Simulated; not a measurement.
**ZrS (interface cell): density, localisation and related maps**

Input file:

```
crystal:
  lattice:
    - [3.6971220907, 0.0, 0.0]
    - [-1.8485610453, 3.2018016514, 0.0]
    - [0.0, 0.0, 39.3232291961]
  atoms:
    - { symbol: Zr, position: [0.0, 0.0, 0.0130370055] }
    - { symbol: S, position: [1.0, 1.0, 0.1237566861] }
    - { symbol: Zr, position: [0.3333333333, 0.6666666667, 0.080593348] }
    - { symbol: S, position: [0.6666666667, 0.3333333333, 0.04608479] }
    - { symbol: Zr, position: [0.6666666667, 0.3333333333, 0.1685914209] }
    - { symbol: S, position: [0.3333333333, 0.6666666667, 0.2017246148] }
    - { symbol: Zr, position: [1.0, 1.0, 0.235571371] }
    - { symbol: S, position: [1.0, 1.0, 0.3578886404] }
    - { symbol: Zr, position: [0.3333333333, 0.6666666667, 0.323768938] }
    - { symbol: S, position: [0.6666666667, 0.3333333333, 0.2790822987] }
    - { symbol: Zr, position: [0.6666666667, 0.3333333333, 0.3954564036] }
    - { symbol: S, position: [0.3333333333, 0.6666666667, 0.432083751] }
    - { symbol: Zr, position: [1.0, 1.0, 0.8772971922] }
    - { symbol: S, position: [0.3333333333, 0.6666666667, 0.9125523589] }
    - { symbol: Zr, position: [0.6666666667, 0.3333333333, 0.9460008544] }
    - { symbol: S, position: [0.6666666667, 0.3333333333, 0.8341276064] }
    - { symbol: Zr, position: [0.3333333333, 0.6666666667, 0.789984308] }
    - { symbol: S, position: [1.0, 1.0, 0.7565647785] }
    - { symbol: Zr, position: [1.0, 1.0, 0.6344901052] }
    - { symbol: S, position: [0.3333333333, 0.6666666667, 0.6791779488] }
    - { symbol: Zr, position: [0.6666666667, 0.3333333333, 0.7228150856] }
    - { symbol: S, position: [0.6666666667, 0.3333333333, 0.600367941] }
    - { symbol: Zr, position: [0.3333333333, 0.6666666667, 0.5628008629] }
    - { symbol: S, position: [1.0, 1.0, 0.5261816899] }
basis:
  ecutwfc: 420
kpoints:
  mp_grid: { grid: [21, 21, 2] }
hamiltonian:
  xc: pbe
scf:
  occupations: { method: gaussian, width: 0.1 }
output:
  forces: true
  stress: true
  eigenvalues: true
  write_density: true
  write_potential: true
  elf: true
  volumetric_format: npy
```

Launched as:

```sh
dft run input.yaml --threads 2 --pin off --max-ram 5120MiB --backend cpu --events-out ev --progress --plain --runs-dir out
```

Method: DFT PBE, scalar-relativistic, plane waves, PAW.

The density is the valence pseudo-density of a PAW calculation; it isn't the true density close to the nuclei.

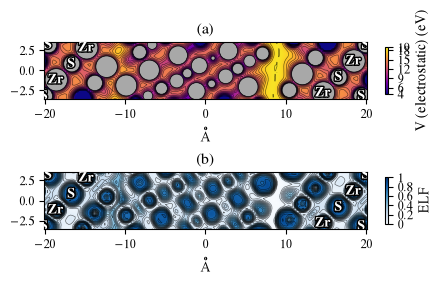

Figure 1. (a) electrostatic potential (local pseudopotential plus Hartree) felt by an electron; (b) ELF on the (111) plane of the calculation cell. Grey discs cover the atomic cores in the potential map.

Describe what can be read from this map.

- The section cuts through S and Zr sites.
- Atoms just off the plane (Zr, 0.3 Å away and S, 0.3 Å away) can leave unmarked features too.
- Zr–S (2.50 Å): the ELF peaks at about 0.80 in the valence shell of S, 0.8 Å from its nucleus, and is about 0.25 at the midpoint: no shared electron pair shows on this line.
- Zr–S (2.52 Å): the ELF peaks at about 0.80 in the valence shell of S, 0.8 Å from its nucleus, and is about 0.20 at the midpoint: no localised pair shows between them.
- Zr–S (2.73 Å): the ELF peaks at about 0.85 in the valence shell of S, 0.8 Å from its nucleus, and is about 0.25 at the midpoint (no shared electron pair shows on this line).
- Zr–S (2.77 Å): the ELF peaks at about 0.85 in the valence shell of S, 0.8 Å from its nucleus, and is about 0.25 at the midpoint; no shared electron pair shows on this line.
- The features right at Zr lie inside the PAW spheres, where the map follows smoothed inner orbitals and isn't to be read closely.
- Outside the cores the potential energy rises away from the atoms and is highest about 2.1 Å from the nearest atoms; its zero is arbitrary.

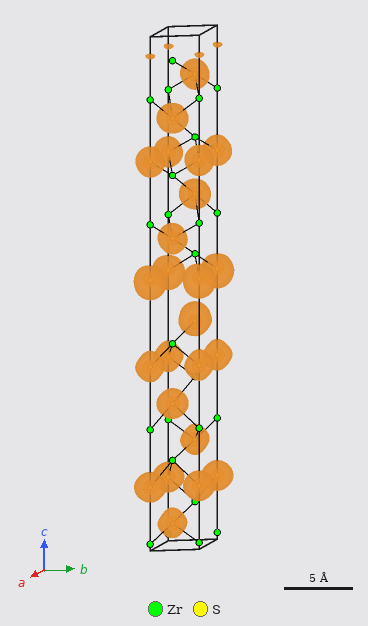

Figure 2. Isosurface of the ELF at 0.7 (orange), seen slightly off an axis. Core shells and regions of very low density are left out. Sticks mark near contacts.

What do the ELF domains correspond to?

The surface consists of twelve regions wrapped around S (the valence shell of each) and one pocket between the atoms, centred on no nucleus (multi-centre or interstitial), counted in one cell of 24 atoms. Any copies at cell faces, edges or corners count once. Along the contacts the grid gives the following. Zr–S (2.55 Å): the ELF peaks at about 0.80 in the valence shell of S, 0.8 Å from its nucleus, and is about 0.25 at the midpoint: no shared electron pair shows on this line.

Metal or insulator at this level of theory?

It has no gap at the Fermi level in this calculation.

The PBE single point behind this (24 atoms in its input) took 4.2 min on 2 threads of Intel Xeon 6975P-C (Granite Rapids), with a peak memory of 3.8 GiB. The host was shared with other jobs. The program was a development build.
